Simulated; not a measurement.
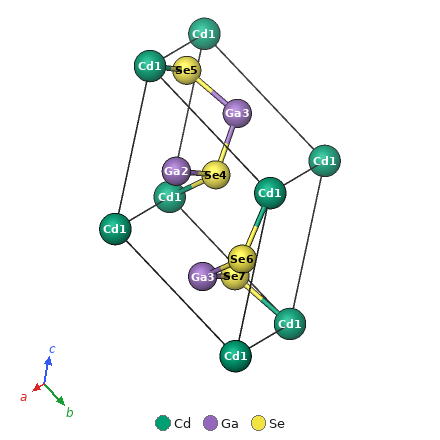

The system is CdGa2Se4 (I-4, No. 82; 7 atoms in the cell); the picture shows the reference structure. The energy is mapped over volume and the cell's shape. The first coordinate is: volume per atom; the second: c/a of the conventional cell. Nothing is relaxed (fractional coordinates fixed). The grid has 9 × 9 points. Points are written as (first, second). Energies are in meV/atom, from the lowest grid point. The cutoff or the k-mesh is coarse on purpose, so the values aren't converged. Method: DFT PBE, scalar-relativistic, plane waves, PAW. Settings: cutoff 420 eV, k-mesh 4×4×4, gaussian smearing 0.05 eV, no spin polarisation.

Its coordinates:

```yaml
crystal:
  lattice:
    - [-2.93205, 2.93205, 5.49746]
    - [2.93205, -2.93205, 5.49746]
    - [2.93205, 2.93205, -5.49746]
  atoms:
    - { symbol: Cd, position: [0.00000, 0.00000, 0.00000] }
    - { symbol: Ga, position: [0.75000, 0.25000, 0.50000] }
    - { symbol: Ga, position: [0.50000, 0.50000, 0.00000] }
    - { symbol: Se, position: [0.39938, 0.41030, 0.53411] }
    - { symbol: Se, position: [0.58970, 0.12381, 0.98908] }
    - { symbol: Se, position: [0.87619, 0.86526, 0.46589] }
    - { symbol: Se, position: [0.13474, 0.60062, 0.01092] }
```

The input of one point:

```yaml
crystal:
  lattice:
    - [-2.9320517045, 2.9320517045, 5.4974575591]
    - [2.9320517045, -2.9320517045, 5.4974575591]
    - [2.9320517045, 2.9320517045, -5.4974575591]
  atoms:
    - { symbol: Cd, position: [0.0, 0.0, 0.0] }
    - { symbol: Ga, position: [0.75, 0.25, 0.5] }
    - { symbol: Ga, position: [0.5, 0.5, 0.0] }
    - { symbol: Se, position: [0.3993751884, 0.4102996677, 0.5341111635] }
    - { symbol: Se, position: [0.5897003323, 0.1238114958, 0.9890755206] }
    - { symbol: Se, position: [0.8761885042, 0.8652640249, 0.4658888365] }
    - { symbol: Se, position: [0.1347359751, 0.6006248116, 0.0109244794] }
basis:
  ecutwfc: 420
kpoints:
  mp_grid: { grid: [4, 4, 4] }
hamiltonian:
  xc: pbe
scf:
  occupations: { method: gaussian, width: 0.05 }
output:
  forces: true
  stress: true
  eigenvalues: true
```

Range: volume per atom from 22.68 to 31.33 Å³; c/a of the conventional cell from 1.662 to 2.115.

**What landscape does the calculation give?**

The lowest grid point is at (27.01 Å³, 1.875). The highest grid point, (22.68 Å³, 2.115), lies 174 meV/atom above the lowest. The gap on the k-mesh is 1.3 eV at the lowest point and runs from 0.8 to 2.0 eV over the map.

```
c/a of the conventional cell ↓, volume per atom →  22.68  23.77  24.85  25.93  27.01  28.09  29.17  30.25  31.33
                                            2.115    174    102     56     32     25     31     49     75    108
                                            2.052    165     92     46     21     14     20     37     63     96
                                            1.992    159     85     38     14      6     12     29     55     88
                                            1.932    154     81     34      9      1      8     25     51     84
                                            1.875    152     78     32      7      0      6     24     50     83
                                            1.819    150     78     32      8      1      8     26     52     86
                                            1.765    150     79     34     11      5     12     31     58     91
                                            1.713    151     81     37     15     10     19     38     66    100
                                            1.662    152     84     42     22     18     28     48     76    111
```

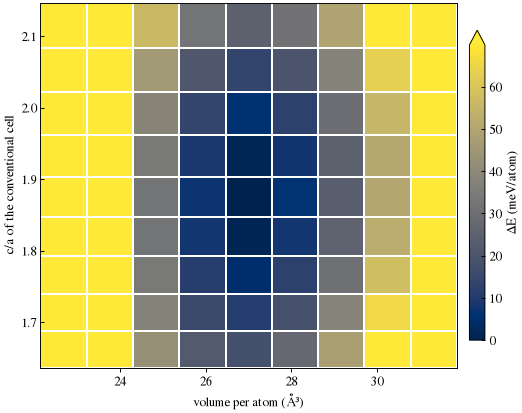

In the figure: one coloured cell a grid point, one colour for all values above the top of the scale.

Each point was launched as `dft run input.yaml --threads 2 --pin off --max-ram 4096MiB --backend cpu --events-out ev --progress --plain --runs-dir out`. Time for the 81 points that were run: 8 min on 2 threads of Intel(R) Xeon(R) Platinum 8488C (Sapphire Rapids) (shared host).
